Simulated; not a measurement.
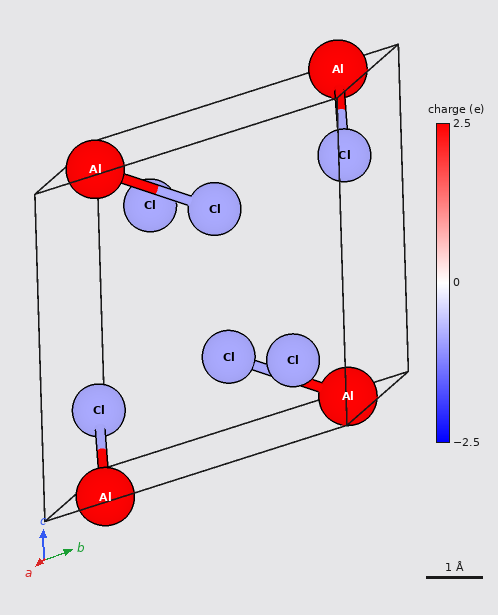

Crystal structure, ball-and-stick style, seen slightly off an axis. Atoms at the boundary of the simulation cell (the box) are drawn once for each face, edge or corner they touch. The atoms of this AlCl$_{3}$ cell are coloured by their Bader charge.

Setup: DFT, PAW plane waves, r2SCAN; plane waves up to 500 eV, k-point mesh 5×5×5, Fermi-Dirac smearing of 0.1 eV, no spin polarisation.

**What charges do the elements carry?**

Most positive: Al; most negative: Cl. Charges: about Al +2.5 e; Cl -0.8 e. The transfer is large, as in an ionic solid.

Provenance: a structure as deposited in the Crystallography Open Database, scaled to 101.2 % of the listed volume; not relaxed. The program was used for an electronic-structure calculation on it.

The run behind this (8 atoms in its input) took 82 s on one thread (processor not recorded). Launch command: `dft run input.yaml --threads 1 --pin off --max-ram 2560MiB --backend cpu --events-out ev --progress --plain --runs-dir out`. The program was a development build.
